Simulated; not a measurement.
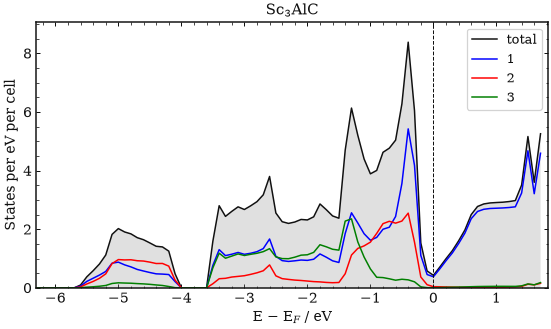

Density of states. Energies are counted from the Fermi level. The partial curves are projected on Löwdin-orthogonalised atomic shells.

The material is Sc3AlC, space group Pm-3m, 5 atoms in the cell.

Computed with an electronic-structure code: DFT PBE, scalar-relativistic, plane waves, PAW, no spin polarisation, 8×8×8 k mesh, 420 eV cutoff, Gaussian smearing of 0.1 eV.

Assign each number in the legend. The candidates: Al, C, Sc.

Answer. 1 is Sc; 2 is Al; 3 is C.

Metal or insulator, and how many states lie at the Fermi level?

Answer. It is a metal. The density of states at the Fermi level isn't well fixed here: it changes fast, and within 0.3 eV it runs from 0.43 to 6 per eV and cell.

Run time: the PBE single point behind this (5 atoms in its input) took 72 s of wall time on one thread (processor not recorded). The program was a development build.
